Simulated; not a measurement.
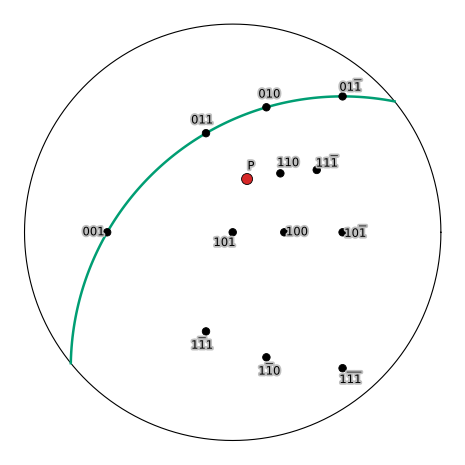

For InP, the geometry relaxed in a fixed cell with DFT PBE, scalar-relativistic, plane waves, PAW: stereographic projection of plane normals (upper hemisphere) centred on (1 0 1). Symmetry computed with spglib at a tolerance of 0.002 Å; standard conventional cell.

a = 4.168 Å, b = 4.168 Å, c = 6.840 Å, α = 90.00°, β = 90.00°, γ = 120.00°.

> Index the pole marked P.

P is (1 1 1), in four indices (1 1 −2 1), 29.7° from the centre.

> Which zone does the coloured great circle trace?

The zone [1 0 0]: its poles satisfy h = 0.

> What is the angle between the normals of (0 1 −1) and (1 1 1), and what are their d_hkl = 1/|g|?

53.4°; d = 3.192 Å and 1.994 Å.

Cost: a run of the PBE relaxation behind this (4 atoms in its input) took 14 s of wall time on one thread of AMD EPYC 9R14 (Zen 4). The host was shared, and the program was a development build.
